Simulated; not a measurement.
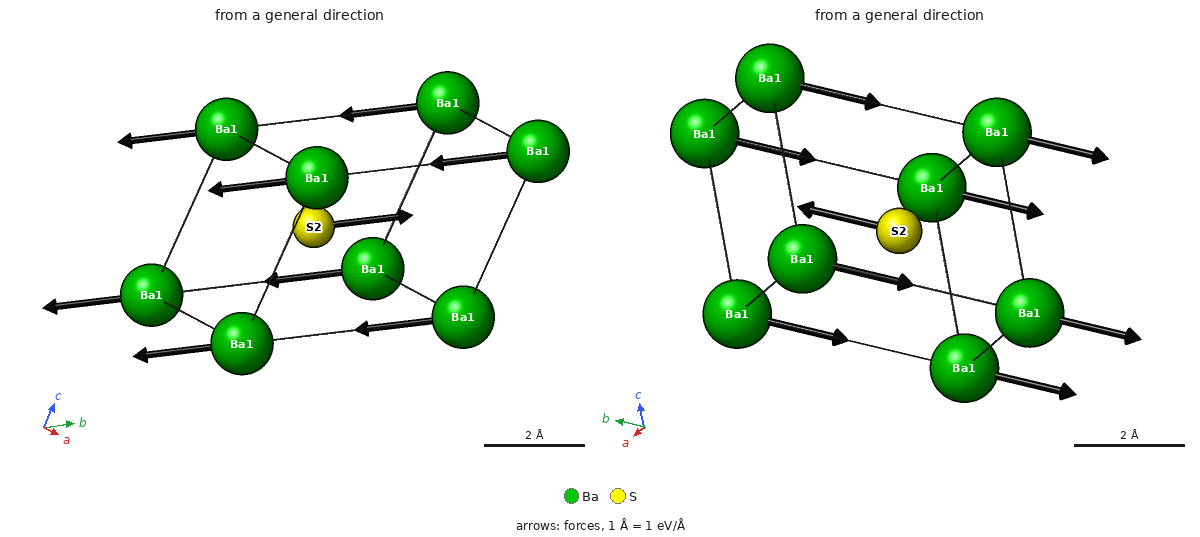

We look at a spheres-only model of the crystal from two general directions. One simulation cell is framed, with atoms on its boundary repeated. The arrows are the computed forces on the atoms.

System: BaS. Theory: DFT LDA, scalar-relativistic, plane waves, PAW. Numerical settings: plane-wave cutoff 420 eV, an 8×8×8 sampling of the Brillouin zone, Gaussian smearing of 0.05 eV, no spin polarisation.

### Would an optimiser stop at this geometry?

No. The atoms still feel forces of up to about 1.6 eV/Å, far above a usual threshold of 0.01 to 0.03 eV/Å.

### On which atom is the force largest?

Ba1 and S2, about 1.6 eV/Å.

Its origin is a structure as deposited in the Crystallography Open Database. The cell was then strained or its atoms displaced on purpose. It was run through an electronic-structure code as a DFT input.

The LDA single point behind this (2 atoms in its input) took 7.7 s (wall time) on one thread (processor not recorded). The program was a development build.
